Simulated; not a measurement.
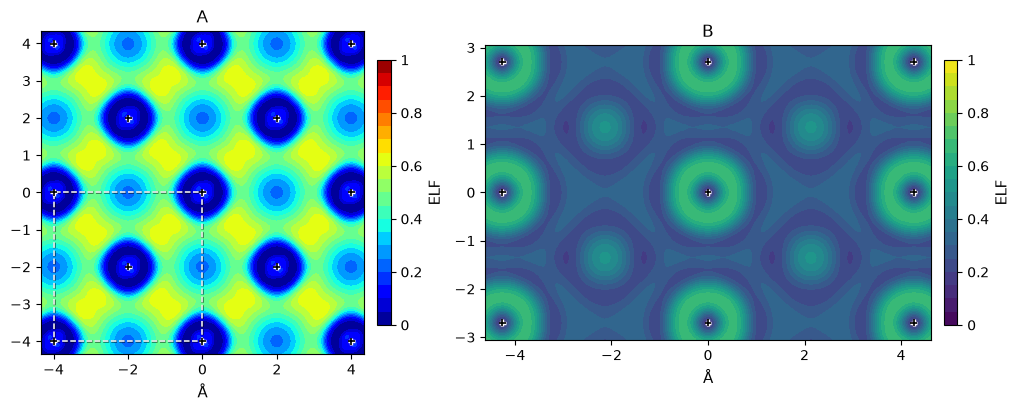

The ELF of 2 systems, each on a plane through atoms (crosses mark nuclei in the plane).

Method: DFT r2SCAN, scalar-relativistic, plane waves, PAW.

System 1: Ru, the (010) plane of the calculation cell. Space group P6₃/mmc; a cell that goes back to a database of computed crystals (as listed there, or changed since), not necessarily the ambient phase; computed without spin polarisation.

```xyz
8
Lattice="0.0000 0.0000 -4.2658 5.4049 0.0000 0.0000 -2.7025 -4.6808 0.0000" Properties=species:S:1:pos:R:3 pbc="T T T"
Ru    4.0537   -0.7801   -3.1994
Ru    1.3512   -0.7801   -3.1994
Ru    2.7024   -3.1206   -3.1994
Ru    0.0000   -3.1206   -3.1994
Ru    0.0000   -1.5603   -1.0665
Ru    2.7025   -1.5603   -1.0665
Ru   -1.3512   -3.9007   -1.0665
Ru    1.3513   -3.9007   -1.0665
```

System 2: Al, the (100) plane of the conventional cell. Space group Fm-3m; a cell that goes back to a database of computed crystals (as listed there, or changed since), not necessarily the ambient phase; computed without spin polarisation.

```cif
data_structure
_symmetry_space_group_name_H-M 'P 1'
_symmetry_Int_Tables_number 1
_cell_length_a 3.9927
_cell_length_b 3.9927
_cell_length_c 3.9927
_cell_angle_alpha 90.000
_cell_angle_beta 90.000
_cell_angle_gamma 90.000
_cell_volume 63.65
loop_
_atom_site_label
_atom_site_type_symbol
_atom_site_fract_x
_atom_site_fract_y
_atom_site_fract_z
_atom_site_occupancy
Al1 Al 0.00000 0.00000 0.00000 1
Al2 Al 0.50000 0.50000 0.00000 1
Al3 Al 0.50000 0.00000 0.50000 1
Al4 Al 0.00000 0.50000 0.50000 1
```

Which map belongs to which system?

Panel A is system 2, Al: the plane holds Al. Al–Al (2.82 Å): the ELF peaks at about 0.65 between the atoms. Panel B is system 1, Ru: the plane holds Ru. Ru–Ru (2.70 Å): the ELF is about 0.30 at the midpoint.

Cost: of two timed runs behind this (r2SCAN cell relaxation), the shorter needed 17 s of wall time and the longer 64 s, on one thread of Arm Neoverse V1 or Intel Xeon Platinum 8488C (Sapphire Rapids). Launch command: `dft run input.yaml --threads 1 --pin off --max-ram 2560MiB --backend cpu --events-out ev --progress --plain --runs-dir out`. The hosts were shared, and the program was a development build.
